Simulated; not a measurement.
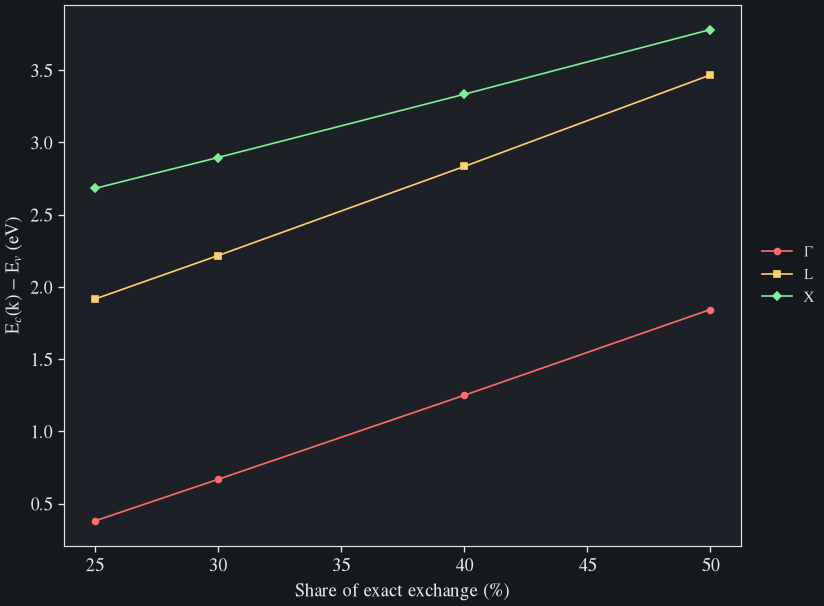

Lowest conduction level at each named k point, counted from the valence-band top at Γ.

System: antifluorite-type Cu2S, space group Fm-3m (No. 225), 3 atoms in the primitive cell; cubic a = 5.553 Å. The share of short-range exact exchange is varied in a hybrid of HSE form (ω = 0.2 Å⁻¹). The program; built-in PAW, no spin polarisation, no spin-orbit coupling, 4×4×4 k mesh, 420 eV cutoff.

Q: How does each level move from 25 % to 50 %?

A: Γ rises by 1.46 eV, L rises by 1.55 eV and X rises by 1.10 eV.

Q: Which of these conduction levels is lowest, and does that change?

A: The lowest is the one at Γ, over the whole range, so among these points the gap stays direct.

Q: How fast do the levels move with the share?

A: Straight lines have slopes of +0.59 at Γ, +0.62 at L and +0.44 at X (eV for each 10 % of exact exchange).

The values:
| exact exchange | Γ (eV) | L (eV) | X (eV) |
| --- | --- | --- | --- |
| 25 % | 0.38 | 1.92 | 2.68 |
| 30 % | 0.67 | 2.22 | 2.90 |
| 40 % | 1.25 | 2.83 | 3.33 |
| 50 % | 1.84 | 3.47 | 3.78 |

The k mesh is coarse, so the values aren't converged, least of all with exact exchange. The PAW data sets were made with another functional. The cell comes from a database of computed structures, and whether it is the stable form of this composition wasn't checked. Shares of exact exchange of 40 % or more usually overstate gaps.

Timing: 4 timed runs behind this (inputs of 3 atoms) needed 6.6 to 7.1 s of wall time each, on 2 threads of Intel Xeon 6975P-C (Granite Rapids). Launch command: `dft run input.yaml --threads 2 --pin off --max-ram 5632MiB --backend cpu --events-out ev --progress --plain --runs-dir out`. The hosts were shared, so the times are rough. The program was a development build.
